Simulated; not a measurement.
# LiHg (Pm-3m): settings compared

One crystal, LiHg, is run at these levels: BLYP, PBE; tasks: relaxation of cell and atoms, relaxation of the atoms.

Program: an electronic-structure code. These are calculated values, not measurements. Logs are shortened: lines on timing, memory, paths and dates and some standing lists are left out, and cuts for length are marked.

**1. The crystal as given**

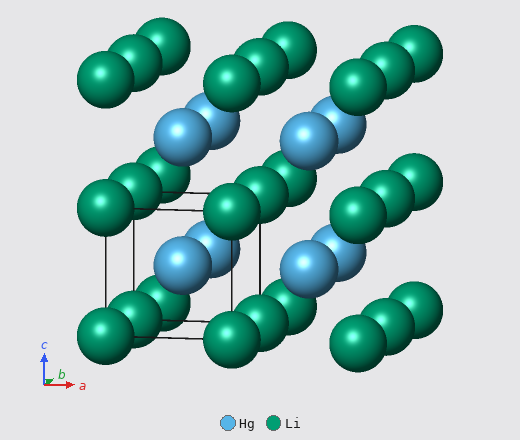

The structure, seen slightly off an axis (mercury blue, lithium teal).

**2. Relaxation of cell and atoms, BLYP**

File input.yaml:

```yaml
crystal:
  lattice:
    - [3.287, 0.0, 0.0]
    - [0.0, 3.287, 0.0]
    - [0.0, 0.0, 3.287]
  atoms:
    - { symbol: Hg, position: [0.5, 0.5, 0.5] }
    - { symbol: Li, position: [0.0, 0.0, 0.0] }
hamiltonian:
  xc: blyp
  pseudopotentials: { kind: paw }
kpoints:
  mp_grid: { grid: [8, 8, 8] }
scf:
  occupations: { method: fermi_dirac, width: 0.05 }
output:
  forces: true
  stress: true
  eigenvalues: true
relax:
  f_tol: 0.01
  max_steps: 40
  cell: { stress_tol: 0.05 }
```

Potentials or basis: built-in PAW.

Launch:

```console
$ dft run input.yaml --threads 2 --pin off --max-ram 5632MiB --backend cpu --events-out ev --progress --plain --runs-dir out
```

Output:

```text
Warning: RAYON_NUM_THREADS=2 ignored (pool sized by the plan → 2); use --threads N
Engine: dft, aarch64-unknown-linux-gnu
Pseudopotentials: kind: paw
Pseudopotential: Hg, paw, valence charge 20, recommended cutoff 420 eV (normal), Hg.paw
Pseudopotential: Li, paw, valence charge 3, recommended cutoff 420 eV (normal), Li.paw
Functional definition: BLYP
  parameter beta = 0.0042
  parameter a = 0.04918
  parameter b = 0.132
  parameter c = 0.2533
  parameter d = 0.349
  exchange = b88_x(beta = beta)
  correlation = lyp_c(a = a, b = b, c = c, d = d)
Crystal: 2 atoms, lattice volume = 35.514 Å³
Basis set: ecut = 420 eV, 739 PW (Γ), exchange–correlation on 48×48×48 points (8 copies of the dense FFT grid, shifted against one another)
Bands: 16, of which v1, the nominal top of the filled ones, is band 12 counted from 1 (11 counted from 0)
Symmetry: 48 space group operations
Space group: Pm-3m (ITA 221), of the structure as read, at distance tolerance 3.3e-5 Å
k-points: 35 of 512
Non-local potential: Hg, projectors of the file, l = 0: 3, l = 1: 2, l = 2: 2, l = 3: 1
Non-local potential: Li, projectors of the file, l = 0: 3, l = 1: 2, l = 2: 1
PAW form: soft (Blöchl's): semilocal exchange-correlation on the pseudo side does not see the compensation charge
PAW frozen core: Hg, regenerated for the run's functional, and the local potential with it (the file was generated under x = pbe(κ = 0.804, μ = 0.2195149727645171), c = pbe(β = 0.06672455060314922))
PAW one-centre angular grid: Hg, 590 points (default); XC on 64 Gauss nodes
PAW one-centre angular grid: Li, 110 points (default); XC on 96 Gauss nodes
Initial density: superposition of atomic densities (neutral atoms: chi_scale 0, normalization atom), corrected by the library's trained network
Initial wavefunctions: pseudopotential atomic-orbital guess
Functional: x = b88, c = lyp
SCF iter   1: F=—  HF=-14046.587272 eV  |F-HF|=—  |Δ(HF+E_count)|=         —  Δρ=4.22e-3  dr2=5.71e-3  ethr=1.77e-3  ⟨swp⟩=5.9  Hψ=2687  notcnv=0
preconditioner: auto → none  [metal: Δε(μ)=0.045 eV  Ē_g=13.052 eV  σ=0.050 eV  W_gap=0.22  n_scr=6 (ndim 8)  ℏωp=22.5 eV  f_vac=0.000  D(μ)=1.45/eV (n_scr^D=18)  sad-step TF]
SCF iter   2: F=—  HF=-14046.587632 eV  |F-HF|=—  |Δ(HF+E_count)|=   3.60e-4  Δρ=2.74e-3  dr2=3.27e-3  ethr=2.48e-5  ⟨swp⟩=1.3  Hψ=852  notcnv=0
SCF iter   3: F=—  HF=-14046.587643 eV  |F-HF|=—  |Δ(HF+E_count)|=   1.14e-5  Δρ=1.54e-3  dr2=7.33e-4  ethr=1.42e-5  ⟨swp⟩=2.0  Hψ=903  notcnv=0
SCF iter   4: F=—  HF=-14046.587442 eV  |F-HF|=—  |Δ(HF+E_count)|=   2.01e-4  Δρ=2.63e-4  dr2=1.26e-5  ethr=3.19e-6  ⟨swp⟩=2.1  Hψ=815  notcnv=0
SCF iter   5: F=—  HF=-14046.587465 eV  |F-HF|=—  |Δ(HF+E_count)|=   2.30e-5  Δρ=2.78e-5  dr2=3.26e-7  ethr=5.48e-8  ⟨swp⟩=2.0  Hψ=807  notcnv=0
SCF iter   6: F=-14046.587466 eV  HF=-14046.587466 eV  |F-HF|=1.07e-8  |Δ(HF+E_count)|=   3.44e-7  Δρ=3.28e-6  dr2=2.23e-9  ethr=4.35e-10  ⟨swp⟩=6.1  Hψ=2391  notcnv=0
SCF 1 converged in 6 iterations: F = -14046.587466 eV  dr2 = 2.23e-9
relax step   1: F+E_penalty+E_count = -14046.58746583 eV  Δ(F+E_penalty+E_count) = +0.000e0 eV  max|allowed force component| = 1.901e-28 eV/Å  Δτ_max = 0.0000 Å  P = +5.124 GPa  Ω = 35.514 Å³  (6 SCF iters, dr2 threshold 1.00e-7 eV, accepted)
Crystal: 2 atoms, lattice volume = 40.856 Å³
Basis set: ecut = 420 eV, 799 PW (Γ), exchange–correlation on 48×48×48 points (8 copies of the dense FFT grid, shifted against one another)
Initial density: handed on by an earlier stage of this run
Initial wavefunctions: those handed on with the density
iter 1 solved again at ethr=1.90e-4 eV; its pass at ethr=3.10e-3 eV (dr2=4.37e-2 eV) is discarded
SCF iter   1: F=—  HF=-14046.680223 eV  |F-HF|=—  |Δ(HF+E_count)|=         —  Δρ=7.39e-3  dr2=4.61e-2  ethr=1.90e-4  ⟨swp⟩=1.0  Hψ=3659  notcnv=0
preconditioner: auto → none  [insulator: Δε(μ)=0.130 eV  Ē_g=12.338 eV  σ=0.050 eV  W_gap=0.57  n_scr=6 (ndim 8)  ℏωp=20.9 eV  f_vac=0.000  D(μ)=1.19/eV (n_scr^D=6)  ε∞_Penn≈3.9]
SCF iter   2: F=—  HF=-14046.664001 eV  |F-HF|=—  |Δ(HF+E_count)|=   1.62e-2  Δρ=4.37e-3  dr2=4.91e-3  ethr=1.90e-4  ⟨swp⟩=2.0  Hψ=944  notcnv=0
SCF iter   3: F=—  HF=-14046.662205 eV  |F-HF|=—  |Δ(HF+E_count)|=   1.80e-3  Δρ=1.08e-3  dr2=4.93e-4  ethr=2.13e-5  ⟨swp⟩=2.7  Hψ=1313  notcnv=0
SCF iter   4: F=—  HF=-14046.661947 eV  |F-HF|=—  |Δ(HF+E_count)|=   2.57e-4  Δρ=2.31e-4  dr2=1.34e-5  ethr=2.14e-6  ⟨swp⟩=1.9  Hψ=616  notcnv=0
SCF iter   5: F=—  HF=-14046.661944 eV  |F-HF|=—  |Δ(HF+E_count)|=   3.71e-6  Δρ=2.14e-5  dr2=1.68e-7  ethr=8.70e-10  ⟨swp⟩=4.8  Hψ=3114  notcnv=0
SCF iter   6: F=-14046.661943 eV  HF=-14046.661943 eV  |F-HF|=9.46e-10  |Δ(HF+E_count)|=   9.84e-8  Δρ=4.19e-6  dr2=4.53e-9  ethr=7.29e-10  ⟨swp⟩=2.5  Hψ=1944  notcnv=0
SCF 2 converged in 6 iterations: F = -14046.661943 eV  dr2 = 4.53e-9
relax step   2: F+E_penalty+E_count = -14046.66194343 eV  Δ(F+E_penalty+E_count) = -7.448e-2 eV  max|allowed force component| = 5.259e-30 eV/Å  Δτ_max = 0.0000 Å  P = +0.104 GPa  Ω = 40.856 Å³  energy of the carried Pulay correction = -1.294e-3 eV  (6 SCF iters, dr2 threshold 2.00e-7 eV, accepted)
Crystal: 2 atoms, lattice volume = 40.984 Å³
iter 1 solved again at ethr=6.32e-8 eV; its pass at ethr=3.10e-3 eV (dr2=1.45e-5 eV) is discarded
SCF iter   1: F=—  HF=-14046.661963 eV  |F-HF|=—  |Δ(HF+E_count)|=         —  Δρ=1.66e-4  dr2=2.31e-5  ethr=6.32e-8  ⟨swp⟩=2.1  Hψ=3392  notcnv=0
preconditioner: auto → none  [metal: Δε(μ)=0.085 eV  Ē_g=12.108 eV  σ=0.050 eV  W_gap=0.36  n_scr=6 (ndim 8)  ℏωp=20.9 eV  f_vac=0.000  D(μ)=1.19/eV (n_scr^D=6)]
SCF iter   2: F=—  HF=-14046.661970 eV  |F-HF|=—  |Δ(HF+E_count)|=   7.28e-6  Δρ=9.90e-5  dr2=2.52e-6  ethr=6.32e-8  ⟨swp⟩=2.0  Hψ=789  notcnv=0
SCF iter   3: F=—  HF=-14046.661969 eV  |F-HF|=—  |Δ(HF+E_count)|=   9.31e-7  Δρ=2.47e-5  dr2=2.46e-7  ethr=1.10e-8  ⟨swp⟩=2.0  Hψ=885  notcnv=0
SCF iter   4: F=-14046.661969 eV  HF=-14046.661969 eV  |F-HF|=3.63e-9  |Δ(HF+E_count)|=   1.17e-7  Δρ=5.31e-6  dr2=7.85e-9  ethr=1.18e-10  ⟨swp⟩=5.3  Hψ=2292  notcnv=0
SCF 3 converged in 4 iterations: F = -14046.661969 eV  dr2 = 7.85e-9
relax step   3: F+E_penalty+E_count = -14046.66196877 eV  Δ(F+E_penalty+E_count) = -2.533e-5 eV  max|allowed force component| = 9.421e-30 eV/Å  Δτ_max = 0.0000 Å  P = +0.032 GPa  Ω = 40.984 Å³  energy of the carried Pulay correction = -1.323e-3 eV  (4 SCF iters, dr2 threshold 2.71e-8 eV, accepted)
Initial wavefunctions: pseudopotential atomic-orbital guess (no wavefunctions were taken with the density)
iter 1 solved again at ethr=2.61e-8 eV; its pass at ethr=3.10e-3 eV (dr2=5.99e-6 eV) is discarded
SCF iter   1: F=—  HF=-14046.659834 eV  |F-HF|=—  |Δ(HF+E_count)|=         —  Δρ=5.23e-4  dr2=5.06e-6  ethr=2.61e-8  ⟨swp⟩=3.2  Hψ=4195  notcnv=0
preconditioner: auto → none  [metal: Δε(μ)=0.083 eV  Ē_g=12.105 eV  σ=0.050 eV  W_gap=0.35  n_scr=6 (ndim 8)  ℏωp=20.9 eV  f_vac=0.000  D(μ)=1.19/eV (n_scr^D=6)]
SCF iter   2: F=—  HF=-14046.662208 eV  |F-HF|=—  |Δ(HF+E_count)|=   2.37e-3  Δρ=2.60e-4  dr2=1.10e-6  ethr=2.20e-8  ⟨swp⟩=2.0  Hψ=818  notcnv=0
SCF iter   3: F=—  HF=-14046.663050 eV  |F-HF|=—  |Δ(HF+E_count)|=   8.42e-4  Δρ=3.33e-5  dr2=1.78e-7  ethr=4.76e-9  ⟨swp⟩=2.2  Hψ=917  notcnv=0
SCF iter   4: F=—  HF=-14046.663057 eV  |F-HF|=—  |Δ(HF+E_count)|=   7.00e-6  Δρ=1.32e-5  dr2=1.63e-8  ethr=7.76e-10  ⟨swp⟩=2.1  Hψ=796  notcnv=0
SCF iter   5: F=—  HF=-14046.663058 eV  |F-HF|=—  |Δ(HF+E_count)|=   1.89e-6  Δρ=2.92e-6  dr2=1.03e-9  ethr=7.07e-11  ⟨swp⟩=2.0  Hψ=826  notcnv=0
SCF iter   6: F=-14046.663058 eV  HF=-14046.663058 eV  |F-HF|=1.36e-9  |Δ(HF+E_count)|=   9.29e-8  Δρ=3.83e-7  dr2=1.57e-11  ethr=1.00e-12  ⟨swp⟩=4.1  Hψ=2520  notcnv=0
SCF 4 converged in 6 iterations: F = -14046.663058 eV  dr2 = 1.57e-11
relax step   4: F+E_penalty+E_count = -14046.66305850 eV  Δ(F+E_penalty+E_count) = -1.090e-3 eV  max|allowed force component| = 1.093e-30 eV/Å  Δτ_max = 0.0000 Å  P = +0.029 GPa  Ω = 40.984 Å³  stress off target by 2.88e-2 GPa  SCF on the basis re-selected at this cell (its energy is not comparable with the rows above)  (6 SCF iters)
basis re-selected at this cell: Δ(F+E_penalty+E_count) = -1.090e-3 eV, ΔP = -0.003 GPa vs the last step (what re-selecting the basis moved, of the pressure what is left beyond the Pulay correction that the steps carried, after the strain that the cell walked since its last selection, with what the two solves' SCF thresholds leave and, on support functions, any second-order correction that the steps lacked; it is no measure of the basis error at this ecutwfc). This SCF's stress stands 2.88e-2 GPa from its target on what of the cell is left free (relax.cell.stress_tol is 5.00e-2 GPa) and its largest allowed force component is 1.09e-30 eV/Å (relax.f_tol is 1.00e-2 eV/Å): within both
SCF converged after 6 iterations
Free energy (F): -14046.663058 eV
Harris-Foulkes:  -14046.663058 eV  (|F-HF|=1.36e-9)
Internal energy: -14046.653743 eV  (E = F + TS)
E sigma→0 (E₀):  -14046.658401 eV
Entropy (-TS):   -0.009316 eV (-4.658 meV/atom)
Fermi energy:    9.778819 eV
--- Per-component energies (eV) ---
  E_band       = -561.610978
  E_kinetic    = 626.213526
  E_local      = -3218.854840  (includes V_loc(G=0)·N_el)
  E_nonlocal   = 34.278690
  E_hartree    = 1360.398137
  E_xc         = -228.779723
  E_vxc        = -272.531404  (∫ρ·V_xc dr)
  E_paw        = -9995.776585  (= ΣΔE_a)
  E_vpaw       = -451.514429  (= ΣTr[D̂ρ^β])
  E_aug_tail   = 0.000981  (compensation charges beyond the density's cutoff)
  E_ewald      = -2624.284140
  E_core_change = 0.150209  (= ΣΔE_core)
  E_smearing   = -0.009316  (= −TS)
  E_closure    = 0.000000  (closes the sum)
  Σ components = -14046.663058   (vs F -14046.663058, Δ=0.00e0)
--- Forces (eV/Å), atoms counted from 1 ---
  atom   1  Hg    -0.00000000    -0.00000000     0.00000000
  atom   2  Li     0.00000000     0.00000000     0.00000000
  max |Σ_I F_I| component: 2.02e-30 eV/Å
--- Stress (GPa, compression-positive) ---
        0.028846       0.000000       0.000000
        0.000000       0.028846      -0.000000
        0.000000      -0.000000       0.028846
  P = ⅓ Tr σ = 0.0288 GPa (0.288 kbar)
--- Band table (eV; the first three rows and the last of 35) ---
  k-point 0: bands = ["-105.4198", "-53.7680", "-53.7680", "-53.7680", "-37.6976", "2.2554", "2.2554", "2.2602", "3.1146", "3.1146", "3.1146", "14.5398", "14.5398", "14.5398", "19.3710", "19.4954"]
  k-point 1: bands = ["-105.4198", "-53.7690", "-53.7679", "-53.7679", "-37.6974", "2.2677", "2.2759", "2.5093", "3.0660", "3.0660", "3.1189", "13.2206", "14.8206", "14.8206", "19.3578", "19.5170"]
  k-point 2: bands = ["-105.4198", "-53.7715", "-53.7678", "-53.7678", "-37.6968", "2.2977", "2.3227", "2.9522", "2.9522", "3.1293", "3.2357", "10.9752", "15.6255", "15.6255", "19.2739", "19.5759"]
  k-point 34: bands = ["-105.4195", "-53.7740", "-53.7740", "-53.7740", "-37.6935", "2.3454", "2.3454", "2.3454", "3.4794", "3.4794", "9.7752", "12.0621", "12.0621", "12.0621", "14.6623", "14.6623"]
--- Relaxed structure (3 steps of the walk, 3 accepted, 1 SCFs on fresh bases) ---
  F+E_penalty+E_count = -14046.66305850 eV   max|allowed force component| = 1.093e-30 eV/Å   (the final SCF, on the basis selected at the relaxed cell)
  cell:  # Å, volume = 40.9840 Å³
    - [3.4477682492879995, 1.4123486258839727e-33, -5.135813185032629e-34]
    - [-1.1555579666323415e-33, 3.4477682492879995, 0.0]
    - [-1.5407439555097885e-33, 0.0, 3.4477682492879995]
  atoms:
    - { symbol: Hg, position: [0.5, 0.5, 0.5] }
    - { symbol: Li, position: [4.68738653942714e-34, 4.687386539427407e-34, -1.6472184286297693e-83] }
```

It took 2.6 s on 2 threads of Arm Neoverse V2, shared host; peak memory 0.3 GiB.

Results:

* Free energy: -14046.6631 eV
* Relaxed volume: 20.49 Å³/atom
* Relaxed cell: a = 3.448 Å, b = 3.448 Å, c = 3.448 Å, α = 90.00°, β = 90.00°, γ = 90.00°
* Space group after relaxing (to 0.05 Å): Pm-3m (No. 221)
* Energy gained by relaxing: 37.8 meV/atom
* Ionic steps: 4
* Pressure after relaxing: 0.0 GPa
* Band gap on the k mesh: none (metal or under the smearing width)

The path:
```csv
step,energy change (eV),largest force (eV/Å),volume (Å³)
1,0.0000,0.0000,35.51
2,-0.0745,0.0000,40.86
3,-0.0745,0.0000,40.98
4,-0.0756,0.0000,40.98
```

Final structure:
```xyz
2
Lattice="3.4478 0.0000 0.0000 0.0000 3.4478 0.0000 0.0000 0.0000 3.4478" Properties=species:S:1:pos:R:3 pbc="T T T"
Hg    1.7239    1.7239    1.7239
Li    0.0000    0.0000    0.0000
```

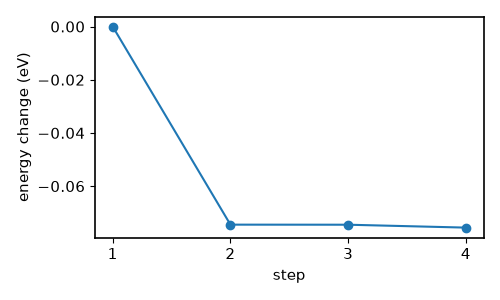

Energy along the run.

Caveat: the volume moved by over 15 % within the run, which can make the end points rough; the plane-wave basis is chosen anew once the cell has moved, so the energies of steps on either side of that aren't comparable; the PAW data sets come from PBE, with cores solved anew for the run's functional, which leaves a small shift of forces and pressure.

**3. Relaxation of the atoms, PBE (strained by +1 %)**

input.yaml, as its differences from that of step 2:

```diff
@@ -4,3 +4,3 @@
     - [0.0, 3.287, 0.0]
-    - [0.0, 0.0, 3.287]
+    - [0.0, 0.0, 3.31987]
   atoms:
@@ -9,3 +9,3 @@
 hamiltonian:
-  xc: blyp
+  xc: pbe
   pseudopotentials: { kind: paw }
@@ -19,2 +19,6 @@
   eigenvalues: true
+  write_density: true
+  write_potential: true
+  elf: true
+  volumetric_format: npy
 relax:
@@ -22,2 +26 @@
   max_steps: 40
-  cell: { stress_tol: 0.05 }
```

Potentials or basis: built-in PAW.

Launch:

```console
$ dft run input.yaml --threads 2 --pin off --max-ram 5632MiB --backend cpu --events-out ev --progress --plain --runs-dir out
```

Run time: 1.3 s. Hardware: 2 threads of Arm Neoverse V2, shared host; peak memory 0.33 GiB.

Results (log left out):

| Item | Value |
| --- | --- |
| Free energy | -14018.8887 eV |
| Pressure after relaxing | 1.7 GPa |
| Band gap on the k mesh | none (metal or under the smearing width) |

Stress tensor (GPa, compression positive):
```
1.62 0.00 0.00
0.00 1.62 0.00
0.00 0.00 1.78
```

Final structure:
```cif
data_structure
_symmetry_space_group_name_H-M 'P 1'
_symmetry_Int_Tables_number 1
_cell_length_a 3.2870
_cell_length_b 3.2870
_cell_length_c 3.3199
_cell_angle_alpha 90.000
_cell_angle_beta 90.000
_cell_angle_gamma 90.000
_cell_volume 35.87
loop_
_atom_site_label
_atom_site_type_symbol
_atom_site_fract_x
_atom_site_fract_y
_atom_site_fract_z
_atom_site_occupancy
Hg1 Hg 0.50000 0.50000 0.50000 1
Li1 Li 0.00000 0.00000 0.00000 1
```

Levels at points of the mesh, in eV from the Fermi level:
```tsv
k point	band 10	band 11	band 12	band 13	band 14	band 15
(0.00, 0.00, 0.00)	-6.63	-6.62	5.06	5.33	5.33	10.22
(0.00, 0.00, -0.50)	-6.58	-4.57	-2.38	9.42	9.42	10.06
(0.00, -0.50, 0.00)	-6.59	-4.46	-2.34	9.22	9.50	10.00
(0.00, -0.50, -0.50)	-6.20	-1.75	-0.96	-0.93	5.39	10.29
(-0.50, -0.50, 0.00)	-6.18	-1.64	-0.89	-0.89	5.47	10.12
(-0.50, -0.50, -0.50)	-6.16	1.15	2.51	2.51	2.57	5.23
```

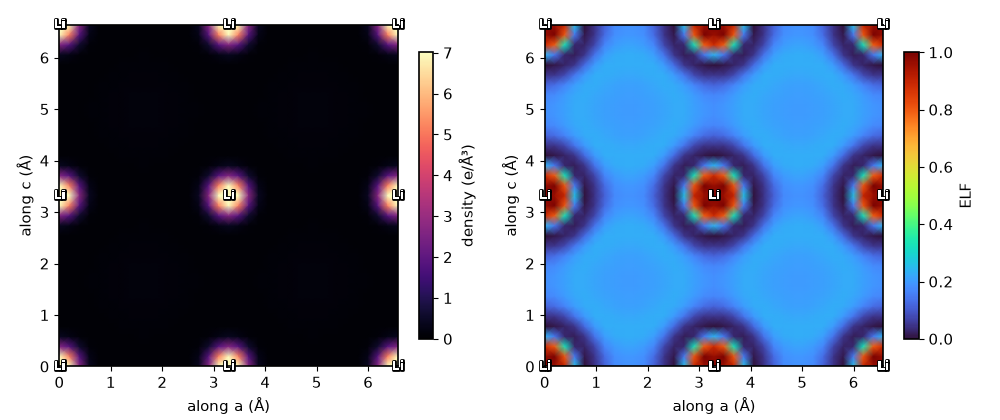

Density (left) and ELF (right) in the ac plane at y = 0.000 (fractional), which holds Li. Only atoms in the plane are labelled; the density scale stops at 7.01 e/Å³. Both are smooth pseudo-fields of the valence electrons: close to the nuclei they are not physical.

Caveat: the relaxation stopped at its first step, so nothing moved; the thresholds are loose for stress.
